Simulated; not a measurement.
**MnSi47 (cell with a defect): density, localisation and related maps**

```
Mn Si
1.0
     7.70256    0.00000   -6.36502
    -3.85128   -6.67061   -6.36502
    -3.85128    6.67061   -6.36502
Mn Si
1 47
Direct
  0.14114 0.47447 0.30781
  0.31136 0.64525 0.98238
  0.97984 0.31342 0.64140
  0.81571 0.64469 0.47858
  0.47474 0.31317 0.14675
  0.64561 0.47926 0.81185
  0.31192 0.14905 0.47802
  0.98009 0.80807 0.14651
  0.14592 0.97852 0.81228
  0.64519 0.97895 0.31259
  0.81167 0.14501 0.97834
  0.47963 0.81296 0.64629
  0.14336 0.31058 0.97653
  0.31363 0.48022 0.64887
  0.97724 0.14320 0.31002
  0.80987 0.47669 0.14391
  0.47859 0.14619 0.81287
  0.64605 0.31283 0.47867
  0.31200 0.97938 0.14616
  0.97949 0.64533 0.81272
  0.14688 0.81554 0.48029
  0.64620 0.81192 0.97952
  0.81286 0.97954 0.64526
  0.48220 0.64696 0.31355
  0.01710 0.35043 0.18376
  0.18764 0.52090 0.85680
  0.85471 0.18761 0.51890
  0.69013 0.52097 0.35423
  0.35224 0.18805 0.02094
  0.52193 0.35434 0.68760
  0.18756 0.02347 0.35430
  0.85428 0.68557 0.02138
  0.02101 0.85427 0.68859
  0.52094 0.85526 0.18768
  0.68723 0.02057 0.85390
  0.35534 0.68867 0.52200
  0.02045 0.18727 0.85079
  0.19068 0.36009 0.52168
  0.85394 0.01746 0.18711
  0.68413 0.35378 0.02061
  0.35429 0.02238 0.68731
  0.52137 0.18835 0.35405
  0.18738 0.85471 0.02168
  0.85501 0.52072 0.68804
  0.02675 0.68835 0.35735
  0.52064 0.68762 0.85572
  0.68905 0.85398 0.52096
  0.35501 0.52401 0.19342
```

Spin-polarised.

The calculation used DFT PBE, scalar-relativistic, plane waves, PAW.

The density is the valence pseudo-density of a PAW calculation; it isn't the true density close to the nuclei.

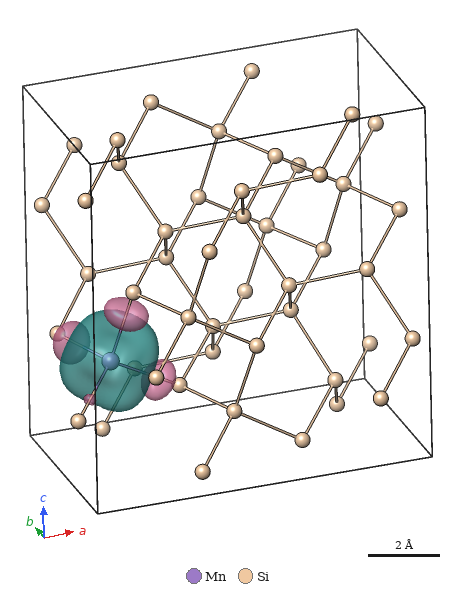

Figure 1. Isosurfaces of the magnetisation density (up minus down) at +0.03 (teal) and −0.03 e/Å³ (pink), seen slightly off an axis. Sticks mark near contacts.

**Describe the spin distribution.**

The spin density sits on Mn: +2.9 μB in one cell of 48 atoms, with smaller moments on Si (up to −0.06 μB): a single local moment. The cell of the calculation (48 atoms) carries 3.0 μB of net spin moment.

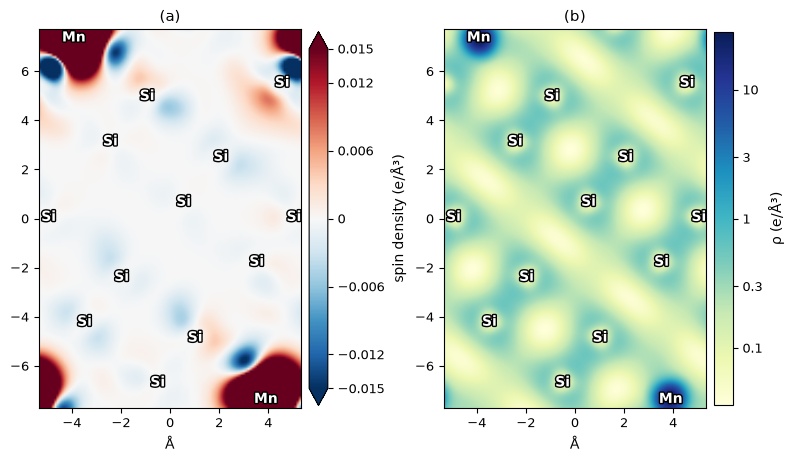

Figure 2. (a) spin density (up minus down); (b) valence pseudo-density on the (011̄) plane of the calculation cell.

**What does the map show?**

Atoms in the plane: Mn and Si. Si–Si (2.38 Å): ρ at the midpoint is about 0.55 e/Å³. Between the atoms the lowest density in this plane is 0.04 e/Å³.

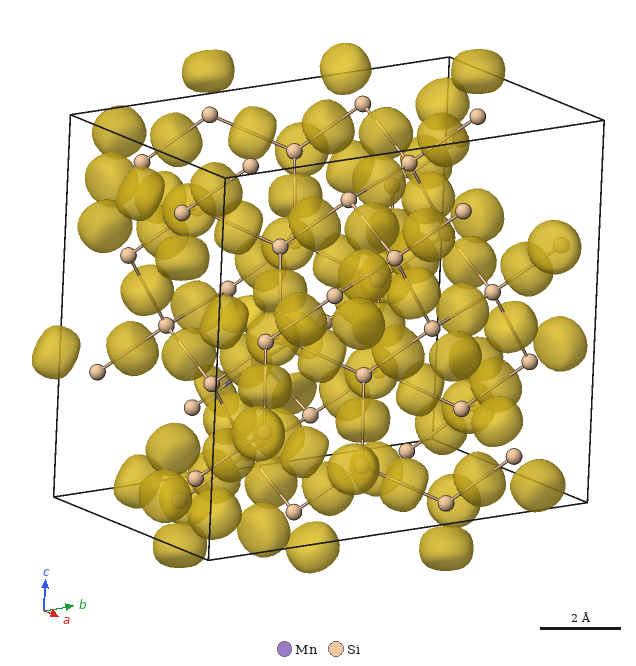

Figure 3. Isosurface of the ELF at 0.8 (yellow), seen slightly off an axis. Only the valence region is drawn (cores and ρ < 0.01 e/Å³ removed). Sticks mark near contacts.

**What do the ELF domains correspond to?**

The surface consists of 92 regions between bonded Si–Si atoms (shared pairs) and four lobes of the valence shell of Si pointing towards Mn (polar bonds), counted in one cell of 48 atoms. Any copies at cell faces, edges or corners count once.


Si–Si (2.35 Å): the ELF peaks at about 0.95 between the atoms; localised, covalent bonding. Mn–Si (2.37 Å): the ELF peaks at about 0.90 in the valence shell of Si, 0.9 Å from its nucleus, and is about 0.70 at the midpoint.

Timing: a run of the PBE relaxation behind this (48 atoms in its input) took 3.3 min of wall time on 4 threads of Arm Neoverse V2, with a peak memory of 2.9 GiB. Command: `dft run input.yaml --threads 4 --pin off --max-ram 6144MiB --backend cpu --events-out ev --progress --plain --runs-dir out`. The host was shared, so the time is rough. The program was a development build.
